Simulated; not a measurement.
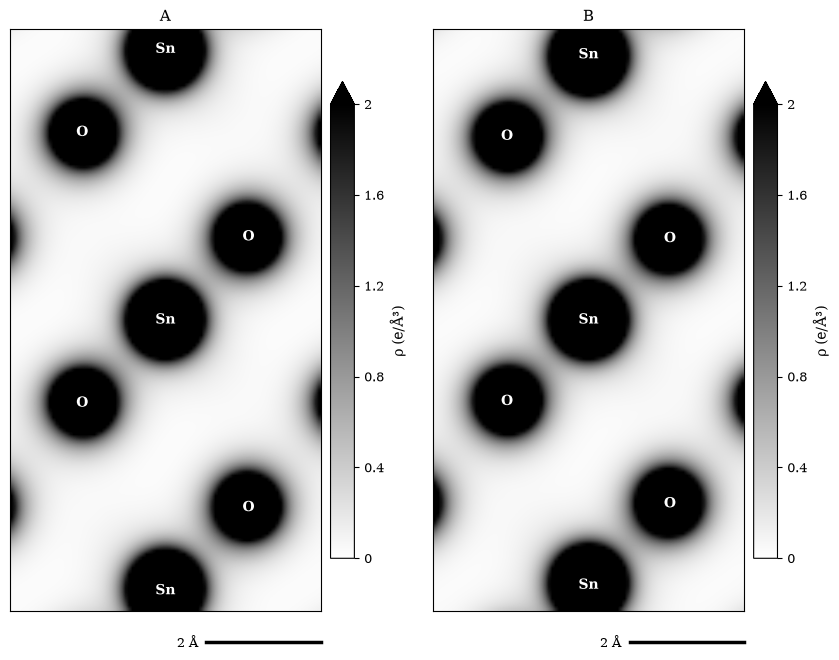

SnO2. The valence charge density (pseudo) of two cells that differ in size, on the (001) plane of each (indices in the axes of the calculation cell), at one length scale and on one colour scale: A has 11.9 Å³ an atom and B 11.2.

All numbers below come from Kohn-Sham DFT of a periodic cell, revPBE, built-in PAW.

The larger cell:

```cif
data_structure
_symmetry_space_group_name_H-M 'P 1'
_symmetry_Int_Tables_number 1
_cell_length_a 4.7380
_cell_length_b 4.7380
_cell_length_c 3.1865
_cell_angle_alpha 90.000
_cell_angle_beta 90.000
_cell_angle_gamma 90.000
_cell_volume 71.53
loop_
_atom_site_label
_atom_site_type_symbol
_atom_site_fract_x
_atom_site_fract_y
_atom_site_fract_z
_atom_site_occupancy
Sn1 Sn 0.50000 0.50000 0.50000 1
Sn2 Sn 0.00000 0.00000 0.00000 1
O1 O 0.80710 0.19290 0.50000 1
O2 O 0.69290 0.69290 0.00000 1
O3 O 0.19290 0.80710 0.50000 1
O4 O 0.30710 0.30710 0.00000 1
```

The smaller cell: a = 4.641 Å, b = 4.641 Å, c = 3.121 Å, α = 90.00°, β = 90.00°, γ = 90.00°.

Q: What changes from the larger cell to the smaller?

A: From the larger cell to the smaller, Sn–O goes from 2.06 to 2.02 Å, and the density at its midpoint from 0.66 to 0.72 e/Å³; the pressure goes from 14 to 31 GPa; the Kohn–Sham gap goes from 1.3 eV to 2.1 eV.

Timing: of two timed runs behind this (revPBE single point; inputs of 6 atoms), the shorter took 7.6 s of wall time and the longer 9.3 s, on 2 threads of Intel Xeon at 2.5 GHz (Skylake/Cascade Lake). Launch command: `dft run input.yaml --threads 2 --pin off --max-ram 5632MiB --backend cpu --events-out ev --progress --plain --runs-dir out`. The hosts were shared, so the times are rough. The program was a development build.
